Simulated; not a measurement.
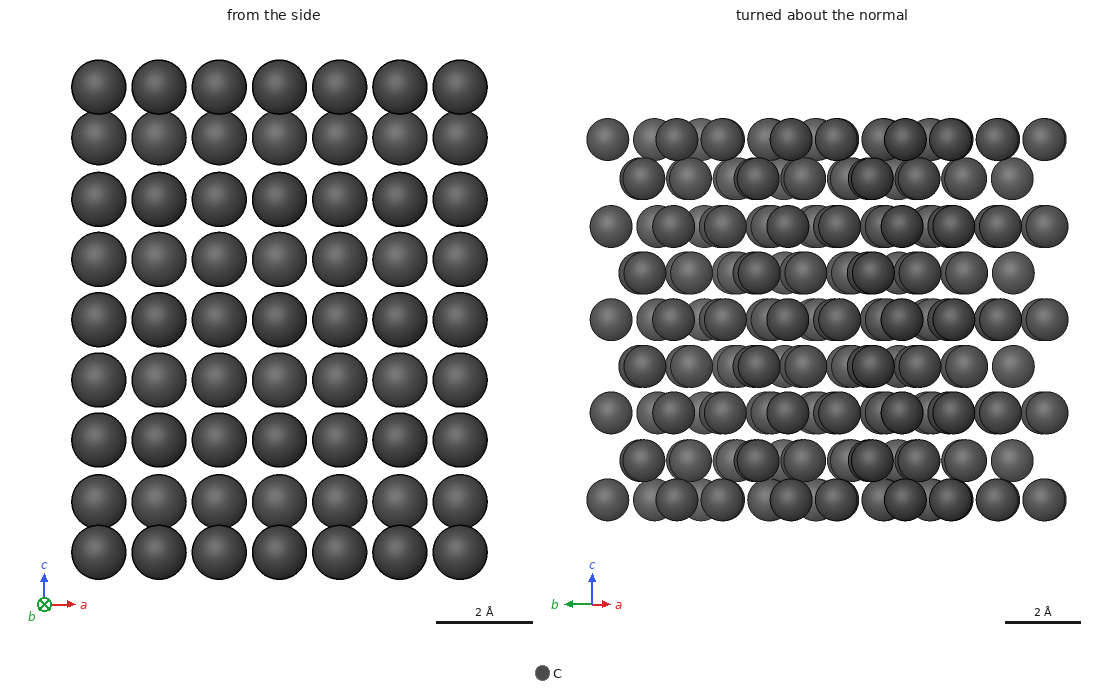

A spheres-only picture of a periodic slab, seen from the side and turned about the normal. The surface normal points up in side views; the vacuum is left out. 3×3 cells are drawn in the plane, with atoms at the edges repeated.

The cell holds 18 C. The slab was cut from bulk C (Fd-3m).

How thick is it?

Answer. About 10 Å from the lowest to the highest atom.

Give the sequence of planes from the top.

Answer. Nine planes: C / C / C / C / C / C / C / C / C.

On which plane does the slab lie?

Answer. (1 1 0).

Calculation details: unnamed code, DFT PBEsol, scalar-relativistic, plane waves, PAW; a cutoff energy of 420 eV, the zone sampled with 11×8×1 points, Gaussian smearing of 0.05 eV, no spin polarisation.

Give the work function of each face.

Answer. 5.35 eV on both faces.

The initial geometry was a structure as deposited in the Crystallography Open Database, from which, or from its relaxed cell, a slab was cut. The atoms were relaxed in a fixed cell with DFT PBEsol, scalar-relativistic, plane waves, PAW.

The PBEsol relaxation behind this (18 atoms in its input) needed 49 s (wall time) on 2 threads of AMD EPYC 9R45 (Zen 5), with a peak memory of 0.7 GiB. Launch command: `dft run input.yaml --threads 2 --pin off --max-ram 5120MiB --backend cpu --events-out ev --progress --plain --runs-dir out`. The host was shared with other jobs. The program was a development build.
